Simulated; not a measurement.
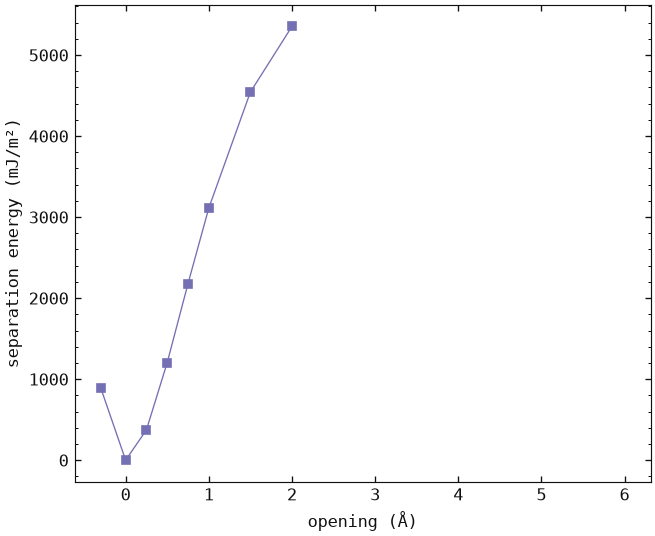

The picture above shows the separation energy against opening for Ta₂N, space group P-3m1 (No. 164).

Starting cell:
```
CELL_PARAMETERS angstrom
-3.10114 0.00000 0.00000
-1.55057 -2.68567 0.00000
0.00000 0.00000 9.76378
ATOMIC_POSITIONS crystal
Ta 0.66667 0.66667 0.12245
Ta 0.66667 0.66667 0.62245
Ta 0.33333 0.33333 0.87755
Ta 0.33333 0.33333 0.37755
N 0.00000 0.00000 0.75000
N 0.00000 0.00000 0.25000
```

Computed with an electronic-structure code: rigid opening of a crystal across a plane by lengthening cell vector c along the normal, one cut a cell, unrelaxed, by plane-wave density functional theory with PAW datasets, free energies less that of the undisturbed cell; scalar-relativistic. Level: PBE, no spin polarisation.

```csv
setting,value
wave cutoff,420 eV
k mesh,17×17×5
occupations,Gaussian
smearing width,0.15 eV
k shift,"(0, 0, 0) (mesh steps)"
start,relaxed
height of the cut,0 (fraction of cell vector c)
```

The points at opening 3.00 Å, 4.50 Å and 6.00 Å are left out of the plot. What values does the calculation give there?

```json
{"opening (Å)": "3.00", "separation energy (mJ/m²)": "5864.4"}
{"opening (Å)": "4.50", "separation energy (mJ/m²)": "5942.2"}
{"opening (Å)": "6.00", "separation energy (mJ/m²)": "5947.0"}
```

Run times: 11 of the runs behind this (PBE single point; inputs of 6 atoms) took 18 to 38 s of wall time each (median 23 s), on 2 threads of Intel Xeon at 2.5 GHz (Skylake/Cascade Lake). Launch command: `dft run input.yaml --threads 2 --pin off --max-ram 5120MiB --backend cpu --events-out ev --progress --plain --runs-dir out`. The hosts were shared with other jobs. The program was a development build.
